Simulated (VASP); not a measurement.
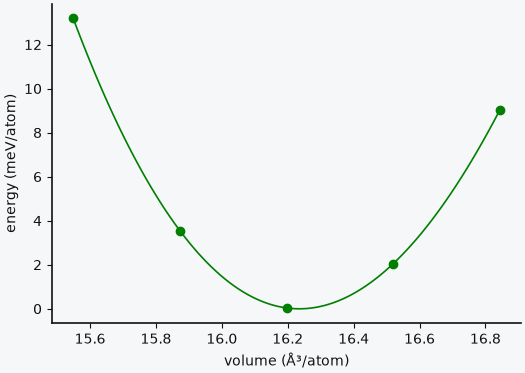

Method: plane-wave DFT, no spin polarisation; energies at scaled volumes of the given cell, shape and fractions fixed, counted from the fit's minimum, third-order Birch-Murnaghan fit (VASP 6.6.1). Level: PBE with D3(BJ).

- k mesh: 8×8×4
- occupations: Gaussian
- smearing width: 0.02 eV
- potentials: VASP PAW PBE potentials, recommended
- wave cutoff: 520 eV

Cell as given: a = 3.919 Å, b = 3.919 Å, c = 6.090 Å, α = 90.00°, β = 90.00°, γ = 120.00°; 5 atoms.

Caption: Energy against volume for La₂O₃, space group P-3m1 (No. 164).

A third-order Birch–Murnaghan fit gives V0 = 16.23 Å³/atom, B0 = 135 GPa and B′ = 4.2. The energy is 13.19 meV/atom at volume 15.55 Å³/atom and 9.05 meV/atom at 16.84 Å³/atom; the lowest computed point is at volume 16.20 Å³/atom (0.04 meV/atom), and no other minimum shows among the points.

Note: the atomic fractions, and in a volume scan the shape, are frozen while scaling, which makes layered, chain and framework solids too stiff.

Timing: 6 timed runs behind this (PBE+D3(BJ) equation of state; inputs of 5 atoms) needed 50 s to 4.5 min of wall time each (median 54 s), on 2 MPI ranks of Intel Xeon Platinum 8259CL (Skylake/Cascade Lake). Launch command: `mpirun -np 2 vasp_std > vasp.out`. The hosts were shared, so the times are rough.
